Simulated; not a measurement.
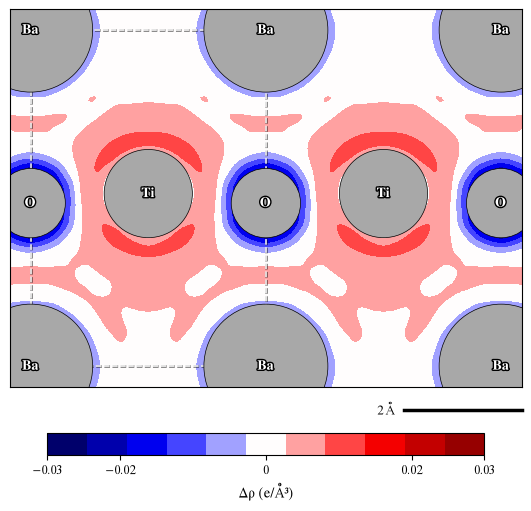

BaTiO3. Difference of the valence pseudo-densities of two functionals at the same geometry, on the (011̄) plane of the calculation cell: one of LDA and PBE less the other.

Both computed with an electronic-structure code (plane waves, PAW), on the same k-point mesh. Grey discs cover the atomic cores.

Question: Which was subtracted from which, and what does the map show?

Answer: It is LDA less PBE. Against PBE, LDA gives more density around Ti (+0.006 e/Å³ on average at 1.1 Å from the nucleus), less density around O (−0.009 e/Å³ on average at 0.7 Å from the nucleus) and a change of +0.007 e/Å³ at the midpoint of Ti–O.

Time and hardware: of two timed runs behind this, the shorter took 19 s of wall time and the longer 78 s, on one thread of Intel Xeon Platinum 8488C (Sapphire Rapids). Shared hosts; development build.
